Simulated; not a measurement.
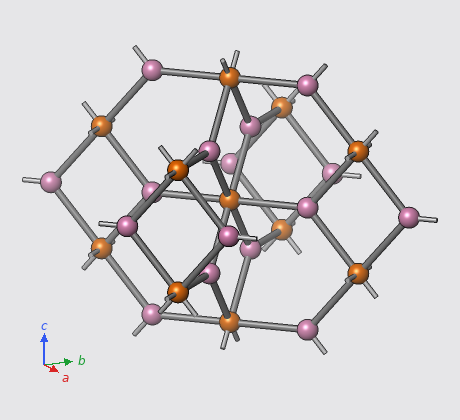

The net above was derived from one of the structures below (computed or model cells, partly hypothetical) by pruning terminal atoms and folding two-connected atoms into edges (only the bonds listed count; of a layer or chain structure one layer or chain is shown).

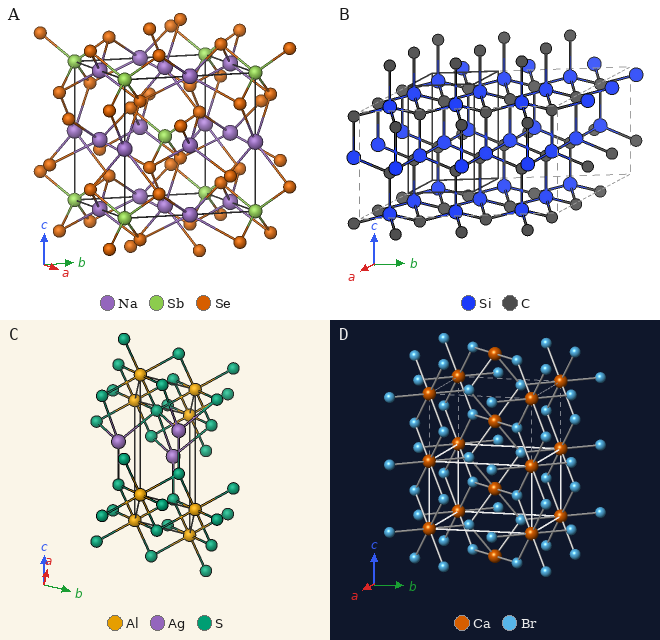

A: Na₃SbSe₄ (bonds: Na–Se below 3.3 Å and Sb–Se below 2.8 Å)
B: SiC (bonds: C–Si below 2.2 Å)
C: AlAgS2 (bonds: Ag–S below 3.1 Å and Al–S below 2.7 Å)
D: CaBr₂ (bonds: Br–Ca below 3.3 Å)
All are geometries used in or obtained from electronic-structure calculations.

### Which structure gives this net?

D, CaBr₂: a binodal (3,6)-connected, three-periodic net; Br is a 3-connected node; Ca is a 6-connected node, in the ratio 2:1. It is the rtl net, known from rutile. The others give a trinodal (4,4,4)-connected, three-periodic net (A), a uninodal 4-connected, three-periodic net (B) and a binodal (4,6)-connected, three-periodic net (C).

Cost: 4 timed runs behind this (inputs of 4 to 18 atoms) needed 1.8 to 11 s of wall time each, on 1 to 4 threads (processor not recorded). Launch command of the longest: `dft run input.yaml --threads 4 --pin off --max-ram 5120MiB --backend cpu --events-out ev --progress --plain --runs-dir out`. The program was a development build.
